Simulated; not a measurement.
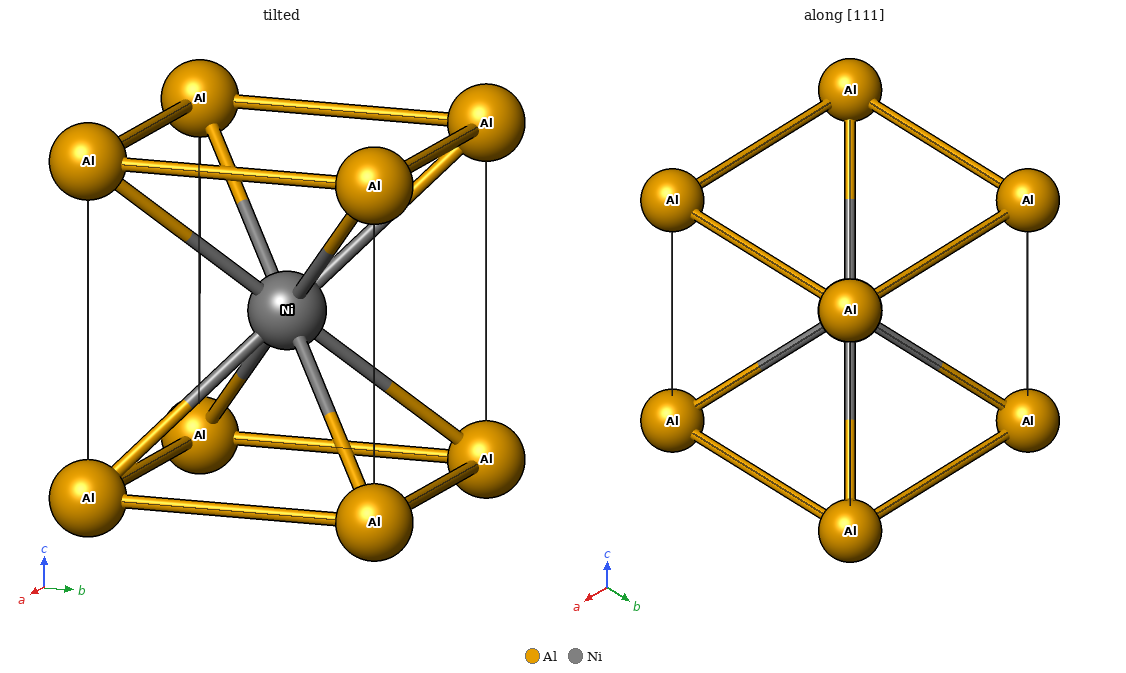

This ball-and-stick model is shown slightly off an axis and along [111]. Lines trace the edges of the unit cell. Cell: a = 2.752 Å, b = 2.752 Å, c = 3.099 Å, α = 90.00°, β = 90.00°, γ = 90.43°.

Describe the crystal.

- The material is AlNi.
- Strictly the space group is Cmmm (No. 65, within 0.01 Å). It is a distorted form of a primitive cubic structure, space group Pm-3m (No. 221) within 0.45 Å: caesium chloride (CsCl, B2) type.
- Atoms per cell: 2 (1 Al, 1 Ni).
- Around each Al lie eight Ni and four Al (about 2.5 Å to Ni, 2.8 Å to Al). Ni is linked to eight Al and four Ni (about 2.5 Å to Al, 2.8 Å to Ni).
- The bonds build a three-dimensional framework.

The structure comes from a structure listed in the Materials Project. Earlier steps of the study may have refined or changed the cell and positions. It went into a calculation with the program.

At this level of theory the cell isn't at rest (compressed, at 6 GPa), so its distances can differ from those at equilibrium, the more so the softer the solid.

The PBE single point behind this (2 atoms in its input) took 9.4 s of wall time on one thread (processor not recorded). The command was `dft run input.yaml --threads 1 --pin off --max-ram 2560MiB --backend cpu --events-out ev --progress --plain --runs-dir out`. The program was a development build.
